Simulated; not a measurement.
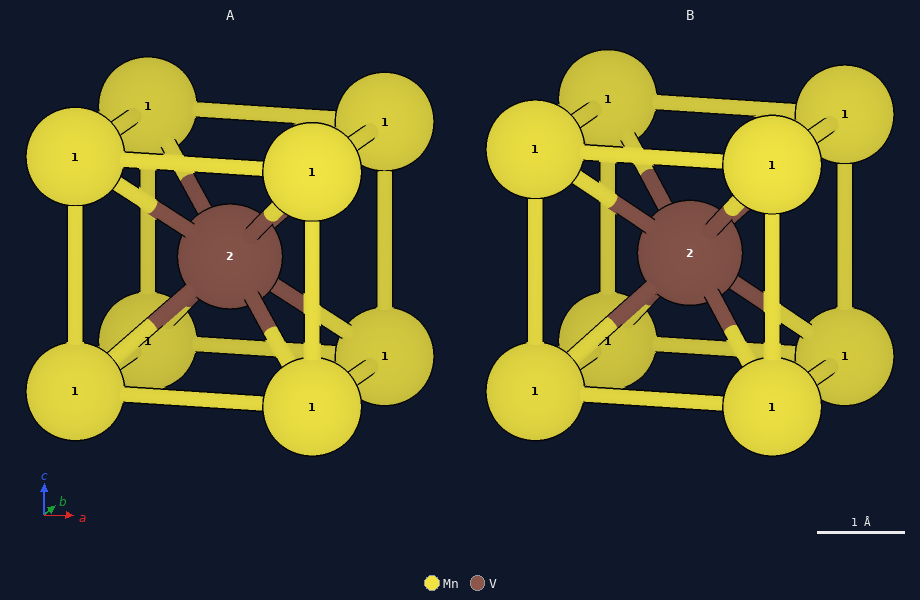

Two geometries of a crystal of MnV (set up in Pm-3m): one is the relaxed structure, the other was perturbed away from it. The picture is a ball-and-stick view of the cell of the calculation, seen slightly off an axis.

All numbers below come from DFT PBE, scalar-relativistic, plane waves, PAW. Settings: plane-wave cutoff 420 eV; k-point mesh 14 × 14 × 14; occupations gaussian; smearing width 0.1 eV; no spin polarisation.

### Which is the distorted one, and what does the distortion cost?

Structure A is the perturbed one. Strain along c alone, −3.0 %, is applied. Symmetry leaves the atoms no freedom, so this is a single point. Some distances before and after: Mn–Mn 2.871 → 2.785 to 2.871 Å, V–V 2.871 → 2.785 to 2.871 Å, Mn–V 2.487 → 2.462 Å. The space group (tolerance 0.01 Å) goes from Pm-3m (No. 221) to P4/mmm (No. 123). It costs 17.8 meV per atom. The pressure goes from 0.0 to 8.1 GPa. The principal stresses (compression positive) are 16.4 GPa along c and 3.9 GPa across it. All forces vanish by symmetry. Both are metals.

Cost: of two of the runs behind this (PBE single point; inputs of 2 atoms), the shorter took 3 s of wall time and the longer 5.3 s, on one thread (processor not recorded). The program was a development build.
